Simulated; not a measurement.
The coordinates of a crystal:

```xyz
8
Lattice="4.3313 0.0000 0.0000 0.0000 12.2066 0.0000 0.0000 0.0000 4.4505" Properties=species:S:1:pos:R:3 pbc="T T T"
Pb    2.1657   10.5982    3.3379
Pb    0.0000    7.7116    1.1126
Se    2.1657    7.7964    3.3379
Se    0.0000   10.5134    1.1126
Pb    0.0000    4.4949    3.3379
Pb    2.1657    1.6083    1.1126
Se    0.0000    1.6932    3.3379
Se    2.1657    4.4101    1.1126
```

### Characterise the structure given above.

Chemical formula PbSe. The symmetry is that of Cmcm (No. 63), on a base-centred orthorhombic lattice. With Z = 4, the cell contains 4 Pb, 4 Se. The Pb atoms are each bonded to five Se in a distorted square pyramidal arrangement at 2.80 to 3.11 Å. Se is coordinated by five Pb in a distorted square pyramidal arrangement at 2.80 to 3.11 Å. The contacts within bonding distance build PbSe layers parallel to (010).

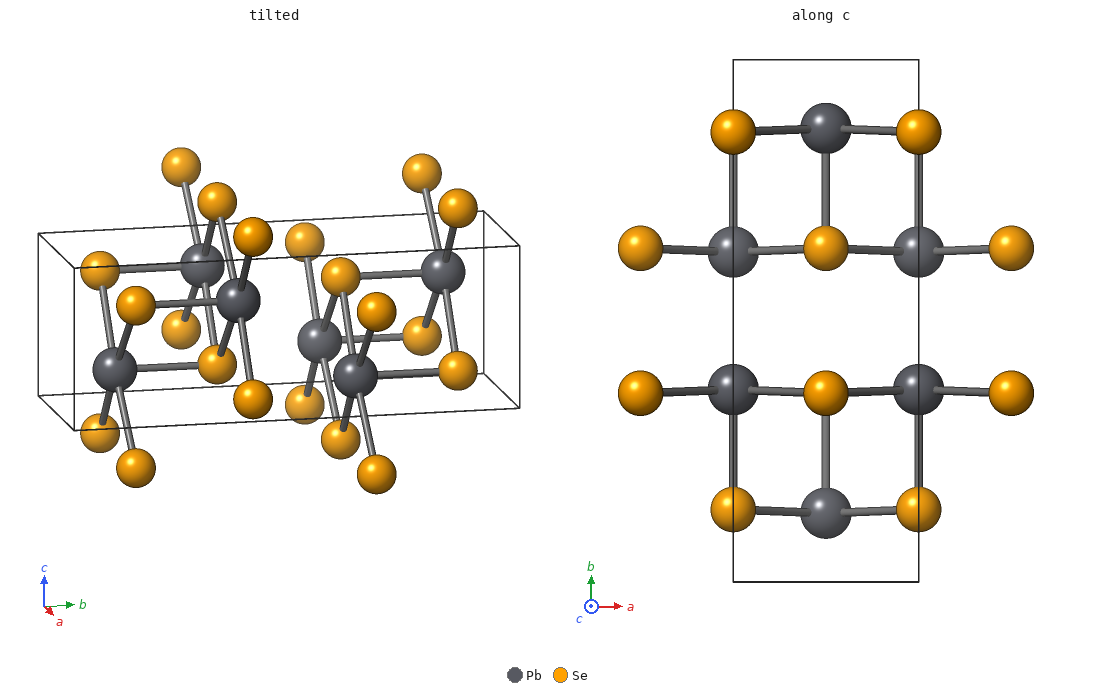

An orthographic ball-and-stick view of the structure, slightly off an axis and along the c axis. The conventional unit cell is outlined; an atom on or near a face, edge or corner is repeated at each equivalent position. Some atoms of the next cells are drawn as well.

It goes back to a structure listed in the Materials Project. The cell was then strained or its atoms displaced on purpose. It went into a calculation with the program.

The LDA single point behind this (4 atoms in its input) took 19 s of wall time on one thread (processor not recorded). The program was a development build.
